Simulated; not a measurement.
**Run report: ZrPbO3, band-structure calculation**

The run: band-structure calculation of ZrPbO3 (Pm-3m, 5 atoms in the cell). Method and program: DFT, PBE, plane waves, PAW, no spin polarisation.

The structure derives from a Materials Project entry. The geometry comes from this level: r2SCAN.

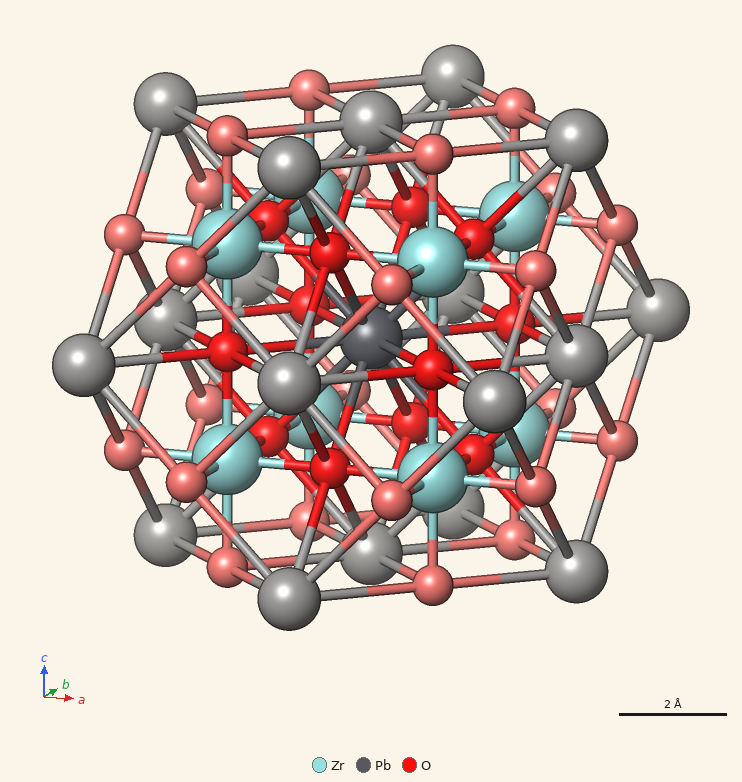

Figure 1. The structure (ball-and-stick view of the cell of the calculation, seen slightly off an axis; neighbours outside the cell are drawn fainter). An atom can appear more than once, as a periodic image.

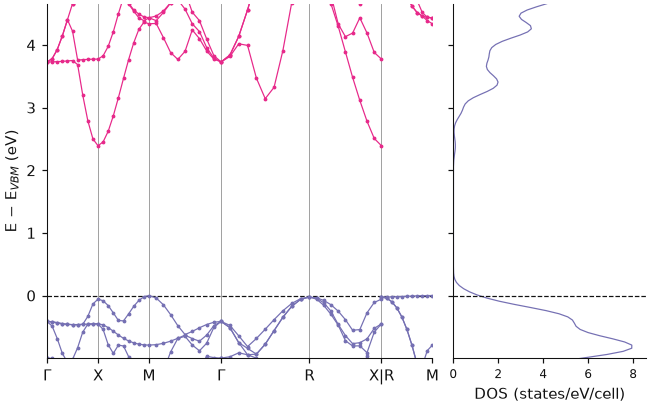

Figure 2. Band structure along Γ–X–M–Γ–R–X|R–M and density of states (the curve is built from the levels of the k mesh with Gaussians 0.3 eV wide, which also blur the band edges), with energies from the valence-band top. There is a gap of 2.39 eV on this path.

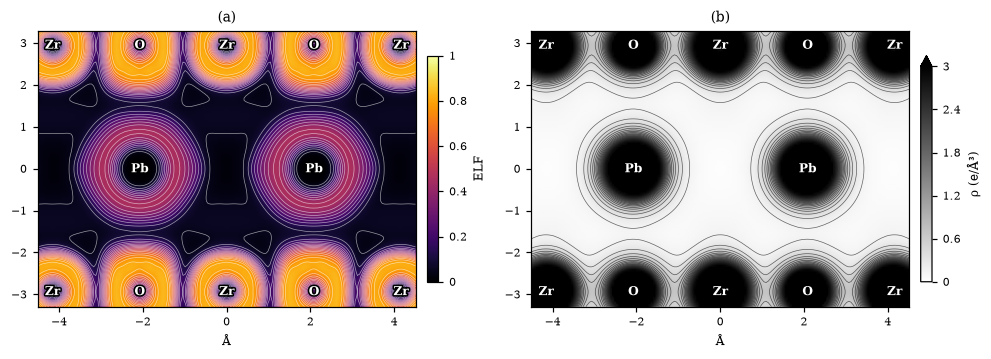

Figure 3. (a) electron localisation function; (b) valence electron density on the (110) plane of the conventional cell. Atoms in the plane: Zr, Pb and O. Zr–O (2.08 Å): ρ at the midpoint is about 0.7 e/Å³; the ELF peaks at about 0.85 in the valence shell of O, 0.6 Å from its nucleus, and drops to about 0.20 between the two atoms. Away from the nuclei the density in this plane falls to 0.03 e/Å³ at its lowest. The strong features right at Zr lie inside the PAW spheres (semicore, d or f shells) and say nothing about bonding. The fields are those of the smooth PAW valence density.

These pictures come from the run below.

### The input
```yaml
crystal:
  lattice:
    - [4.1595311333, 0.0, 0.0]
    - [0.0, 4.1595311333, 0.0]
    - [0.0, 0.0, 4.1595311333]
  atoms:
    - { symbol: Zr, position: [0.0, 0.0, 0.0] }
    - { symbol: Pb, position: [0.5, 0.5, 0.5] }
    - { symbol: O, position: [0.5, 0.0, 0.0] }
    - { symbol: O, position: [0.0, 0.0, 0.5] }
    - { symbol: O, position: [0.0, 0.5, 0.0] }
kpoints:
  mp_grid: { grid: [6, 6, 6] }
  band_path:
    path:
      - [[0.0, 0.0, 0.0], [-1.025616850096e-50, 0.5, 4.007032375061e-52], [0.5, 0.5, -1.077959392087e-34], [0.0, 0.0, 0.0], [0.5, 0.5, 0.5], [-1.025616850096e-50, 0.5, 4.007032375061e-52]]
      - [[0.5, 0.5, 0.5], [0.5, 0.5, -1.077959392087e-34]]
    npoints: 10
hamiltonian:
  xc: pbe
scf:
  occupations: { method: fermi_dirac, width: 0.02 }
  n_extra_bands: 5
output:
  forces: true
  stress: true
  eigenvalues: true
  write_density: true
  write_potential: true
  elf: true
  volumetric_format: npy
```

Run as:
```bash
dft run input.yaml --threads 4 --pin off --max-ram 6451MiB --backend cpu --events-out ev --progress --plain --runs-dir out
```

### What the program printed
```
scf.n_extra_bands = 5 over 22 filled bands (N_el = 44.0): the run solves 27 bands
Engine: dft, aarch64-unknown-linux-gnu
Pseudopotentials: kind: paw
Pseudopotential: Zr, paw, valence charge 12, recommended cutoff 420 eV (normal), Zr.paw
Pseudopotential: Pb, paw, valence charge 14, recommended cutoff 420 eV (normal), Pb.paw
Pseudopotential: O, paw, valence charge 6, recommended cutoff 420 eV (normal), O.paw
Functional definition: PBE
  parameter kappa = 0.804
  parameter beta = 0.06672455060314922
  exchange = pbe_x(kappa = kappa, mu = beta*pi^2/3)
  correlation = pbe_c(beta = beta)
Crystal: 5 atoms, lattice volume = 71.967 Å³
Basis set: ecut = 420 eV, 1365 PW (Γ), exchange–correlation on 60×60×60 points (8 copies of the dense FFT grid, shifted against one another)
Bands: 27, of which v1, the nominal top of the filled ones, is band 22 counted from 1 (21 counted from 0)
Symmetry: 48 space group operations
Space group: Pm-3m (ITA 221), of the structure as read, at distance tolerance 4.2e-5 Å
k-points: 20 of 216
Non-local potential: Zr, projectors of the file, l = 0: 3, l = 1: 2, l = 2: 2, l = 3: 2
Non-local potential: Pb, projectors of the file, l = 0: 2, l = 1: 2, l = 2: 2, l = 3: 2
Non-local potential: O, projectors of the file, l = 0: 2, l = 1: 2, l = 2: 1
PAW form: soft (Blöchl's): semilocal exchange-correlation on the pseudo side does not see the compensation charge
PAW one-centre angular grid: Zr, 590 points (default); XC on 64 Gauss nodes
PAW one-centre angular grid: Pb, 590 points (default); XC on 64 Gauss nodes
PAW one-centre angular grid: O, 110 points (default); XC on 64 Gauss nodes
Initial density: superposition of atomic densities (neutral atoms: chi_scale 0, normalization atom), corrected by the library's trained network
Initial wavefunctions: pseudopotential atomic-orbital guess
Functional: x = pbe(κ = 0.804, μ = 0.2195149727645171), c = pbe(β = 0.06672455060314922)
SCF iter   1: F=—  HF=-17797.245051 eV  |F-HF|=—  |Δ(HF+E_count)|=         —  Δρ=1.45e-3  dr2=2.50e-3  ethr=1.77e-3  ⟨swp⟩=6.6  Hψ=2583  notcnv=0
preconditioner: auto → Resta (q_TF=auto, 2.513 Å⁻¹)  ε∞=4.3  [insulator: Δε(μ)=2.401 eV  Ē_g=15.728 eV  σ=0.020 eV  W_gap=1.00  n_scr=18 (ndim 8)  ℏωp=28.4 eV  f_vac=0.000  D(μ)=0.00/eV (n_scr^D=0)  ε∞_Penn≈4.3]
SCF iter   2: F=—  HF=-17797.244603 eV  |F-HF|=—  |Δ(HF+E_count)|=   4.47e-4  Δρ=7.25e-4  dr2=7.71e-4  ethr=5.68e-6  ⟨swp⟩=2.0  Hψ=1158  notcnv=0  defer=6
SCF iter   3: F=—  HF=-17797.244439 eV  |F-HF|=—  |Δ(HF+E_count)|=   1.64e-4  Δρ=2.28e-4  dr2=5.02e-5  ethr=1.75e-6  ⟨swp⟩=2.4  Hψ=861  notcnv=0  defer=8
SCF iter   4: F=—  HF=-17797.244326 eV  |F-HF|=—  |Δ(HF+E_count)|=   1.13e-4  Δρ=4.54e-5  dr2=1.57e-6  ethr=1.14e-7  ⟨swp⟩=2.2  Hψ=816  notcnv=0  defer=8
iter 5 did not close the SCF: its close was put off for the readings that it lacked (scf_convergence_deferred on its scf_iter line)
SCF iter   5: F=-17797.244327 eV  HF=-17797.244327 eV  |F-HF|=2.67e-8  |Δ(HF+E_count)|=   4.09e-7  Δρ=1.01e-5  dr2=9.29e-8  ethr=3.57e-9  ⟨swp⟩=2.9  Hψ=1002  notcnv=0  defer=9
SCF iter   6: F=-17797.244327 eV  HF=-17797.244327 eV  |F-HF|=2.74e-9  |Δ(HF+E_count)|=   5.08e-8  Δρ=2.05e-6  dr2=2.12e-9  ethr=2.11e-10  ⟨swp⟩=9.6  Hψ=3491  notcnv=0
SCF 1 converged in 6 iterations: F = -17797.244327 eV  dr2 = 2.12e-9
  greatest PAW one-centre occupation: 0.995 electrons in one spin orbital (limit 2), on the Zr atom at site 0 (counted from 0), in its partial waves of l = 0
NSCF: frozen V_eff on 62 k-points
SCF converged after 6 iterations
Free energy (F): -17797.244327 eV
Harris-Foulkes:  -17797.244327 eV  (|F-HF|=2.74e-9)
Internal energy: -17797.244327 eV  (E = F + TS)
E sigma→0 (E₀):  -17797.244327 eV
Fermi energy:    10.798296 eV
--- Per-component energies (eV) ---
  E_band       = -124.073457
  E_kinetic    = 1147.384046
  E_local      = -2510.754933  (includes V_loc(G=0)·N_el)
  E_nonlocal   = 569.186369
  E_hartree    = 896.466342
  E_xc         = -607.058748
  E_vxc        = -609.663010  (∫ρ·V_xc dr)
  E_paw        = -13828.177056  (= ΣΔE_a)
  E_vpaw       = -513.165706  (= ΣTr[D̂ρ^β])
  E_aug_tail   = 0.007546  (compensation charges beyond the density's cutoff)
  E_ewald      = -3464.297892
  E_smearing   = -0.000000  (= −TS)
  E_closure    = -0.000000  (closes the sum)
  Σ components = -17797.244327   (vs F -17797.244327, Δ=0.00e0)
--- Forces (eV/Å), atoms counted from 1 ---
  atom   1  Zr    -0.00000000    -0.00000000     0.00000000
  atom   2  Pb     0.00000000     0.00000000    -0.00000000
  atom   3  O     -0.00000000    -0.00000000    -0.00000000
  atom   4  O      0.00000000    -0.00000000     0.00000000
  atom   5  O      0.00000000     0.00000000    -0.00000000
  max |Σ_I F_I| component: 7.30e-29 eV/Å
--- Stress (GPa, compression-positive) ---
        3.137019      -0.000000       0.000000
       -0.000000       3.137019       0.000000
        0.000000      -0.000000       3.137019
  P = ⅓ Tr σ = 3.1370 GPa (31.370 kbar)
--- Band table (eV; the first three rows and the last of 20) ---
  k-point 0: bands = ["-37.3598", "-15.5396", "-15.5396", "-15.5396", "-7.1757", "-6.7966", "-6.7966", "-6.1903", "-6.1903", "-6.1903", "-6.0195", "-6.0195", "3.3700", "7.0962", "7.0962", "7.0962", "8.5903", "8.5903", "8.5903", "9.1759", "9.1759", "9.1759", "13.3195", "13.3195", "13.3195", "16.0125", "16.0125"]
  k-point 1: bands = ["-37.3589", "-15.6120", "-15.5379", "-15.5379", "-7.0711", "-6.7566", "-6.6500", "-6.1949", "-6.1949", "-6.1899", "-6.0617", "-5.9747", "3.1435", "7.1214", "7.1214", "7.2220", "8.4149", "8.4149", "8.5282", "8.5999", "9.1357", "9.1357", "13.3306", "13.8188", "13.8188", "14.7412", "15.8825"]
  k-point 2: bands = ["-37.3571", "-15.7497", "-15.5346", "-15.5346", "-6.9472", "-6.6567", "-6.3723", "-6.2041", "-6.2041", "-6.1889", "-6.1660", "-5.7524", "2.7656", "6.3719", "7.1310", "7.1310", "8.1410", "8.1410", "8.4102", "8.9193", "9.1277", "9.1277", "12.9457", "13.3531", "14.5567", "14.5567", "15.8840"]
  k-point 19: bands = ["-37.3494", "-15.7976", "-15.7976", "-15.7976", "-6.4154", "-6.4154", "-6.4154", "-6.1627", "-6.1627", "-5.3330", "-5.3330", "-5.3330", "3.6410", "5.1051", "5.1051", "5.1051", "5.7319", "5.7319", "6.0995", "9.5660", "9.5660", "9.5660", "15.2443", "15.2443", "15.2443", "16.7672", "16.7672"]
```

### Results in brief

- outcome: converged
- space group (tolerance 0.01 Å): Pm-3m (221)
- electrons treated: 44
- free energy: −17797.2443 eV
- Fermi energy: 10.798 eV
- gap on the k-point mesh: 2.39 eV
- pressure: 3.14 GPa
- largest force (length of the vector): under 0.001 eV/Å
- hardware: 4 threads of Arm Neoverse V2, 24 GiB of memory available, shared host
- wall time: 1.4 s (CPU time 4.8 s)
- peak memory: 0.39 GiB

### Remarks

Spin–orbit coupling is left out, which matters for Pb.
